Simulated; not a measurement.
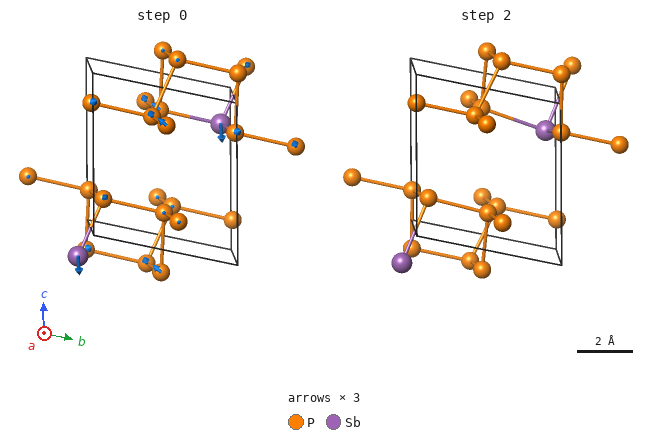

The structure of crystalline SbP7 (set up in P1) before (left) and after (right) a relaxation, at one scale. The blue arrows give the displacements (the part carried along by the change of the cell is left out), magnified 3 times.

A ball-and-stick model of the cell of the calculation, seen from a free direction.

Case: 1 of 8 P sites taken by Sb, cell and atoms relaxed.

The calculation used DFT PBE, scalar-relativistic, plane waves, PAW.

Input file:
```yaml
crystal:
  lattice:
    - [3.4395080986, 0.0, -4.5914071474]
    - [3.4395080986, 0.0, 4.5914071474]
    - [-1.7197540493, -5.7161783302, 0.0]
  atoms:
    - { symbol: P, position: [0.5889799338, 0.5076672735, 0.1932944145] }
    - { symbol: P, position: [0.0889799338, 0.0076672735, 0.1932944145] }
    - { symbol: P, position: [0.0076672735, 0.5889799338, 0.1932944145] }
    - { symbol: P, position: [0.5076672735, 0.0889799338, 0.1932944145] }
    - { symbol: P, position: [0.4110200662, 0.4923327265, 0.8067055855] }
    - { symbol: P, position: [0.9110200662, 0.9923327265, 0.8067055855] }
    - { symbol: P, position: [0.9923327265, 0.4110200662, 0.8067055855] }
    - { symbol: Sb, position: [0.4923327265, 0.9110200662, 0.8067055855] }
basis:
  ecutwfc: 420
kpoints:
  mp_grid: { grid: [6, 6, 6] }
hamiltonian:
  xc: pbe
scf:
  occupations: { method: gaussian, width: 0.1 }
output:
  forces: true
  stress: true
  eigenvalues: true
relax:
  adjacent_minimum: "off"
  f_tol: 0.015
  max_steps: 60
  cell: { stress_tol: 0.15 }
```

Command:
```bash
dft run input.yaml --threads 1 --pin off --max-ram 2560MiB --backend cpu --events-out ev --progress --plain --runs-dir out
```

### Describe what moved and what it gained.

The run was cut off at its time limit before the relaxation converged, so the last structure is only a point on the way. Sb8 moves most relative to the cell: 0.27 Å along [−2 0 −3]. By element the largest moves are Sb 0.27 Å, P 0.14 Å. The drawn cell changes as follows: a 5.737 → 5.771 Å (+0.6 %), b 5.737 → 5.776 Å (+0.7 %), c 5.969 → 5.950 Å (−0.3 %), α 99.9° → 99.4°, β 99.9° → 100.5°, γ 106.3° → 106.9°; the volume changes by +0.6 %. Near-neighbour distances that change, for instance: P4–Sb8 2.333 → 2.599 Å, P5–Sb8 2.315 → 2.554 Å, P5–P7 2.315 → 2.222 Å, P1–P5 2.333 → 2.254 Å. Among the angles between lasting bonds that change: P4–Sb8–P5 102.4° → 94.4°, P5–Sb8–P6 96.0° → 91.4°, P1–P5–Sb8 102.4° → 106.6°. The space group stays P1 (No. 1). After 2 geometry steps the energy has fallen by 145 meV per atom. The largest force component goes from 3.1 to 0.23 eV/Å. Pressure: 2.65 GPa at the start and −0.27 GPa at the end. The run took 4 min on 1 thread of Arm Neoverse V2, with other jobs on the host, peak memory 0.73 GiB.

Limits of the set-up: without a dispersion correction the spacing of layers or molecules that only dispersion holds together is unreliable.
